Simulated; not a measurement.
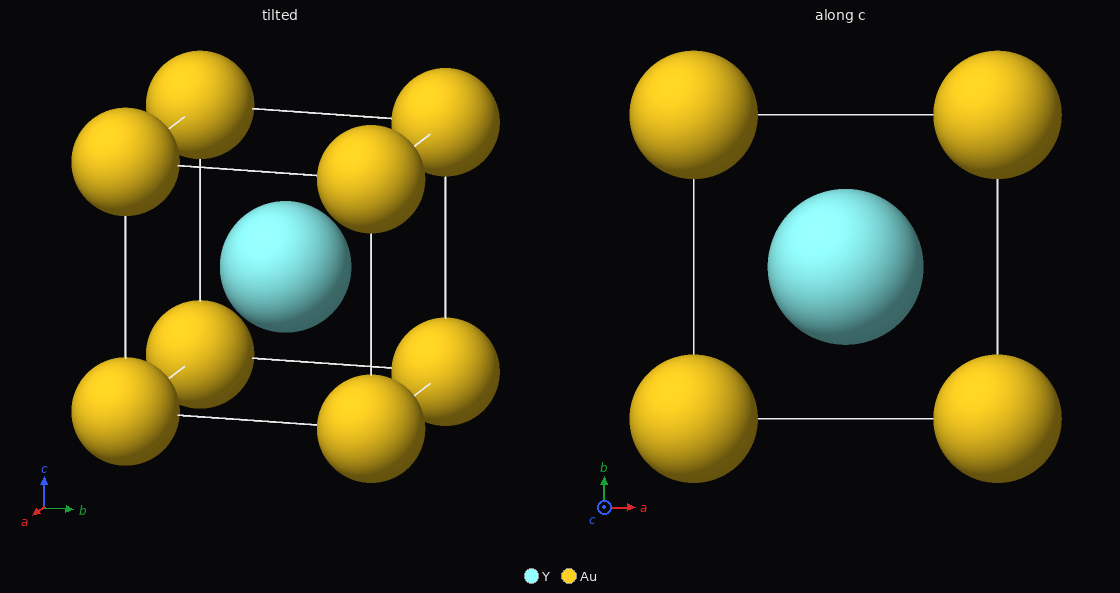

Drawn in the spheres-only manner and seen slightly off an axis and along the c axis. The conventional unit cell is drawn as a box.

The lattice constants are a = 3.59 Å, b = 3.59 Å, c = 3.59 Å, α = 90.00°, β = 90.00°, γ = 90.00°.

### Formula?

YAu. The cell holds 1 Y, 1 Au, counting shared atoms by their share.

### Which space group does it belong to?

Pm-3m (No. 221), with Y on 1b and Au on 1a.

### Give the prototype.

Caesium chloride (CsCl, B2) type.

The structure was taken from a structure as deposited in the Crystallography Open Database. The cell was then strained or its atoms displaced on purpose. The program was used for an electronic-structure calculation on it.

Timing: the PBEsol single point behind this (2 atoms in its input) took 2.5 s (wall time) on one thread (processor not recorded). The program was a development build.
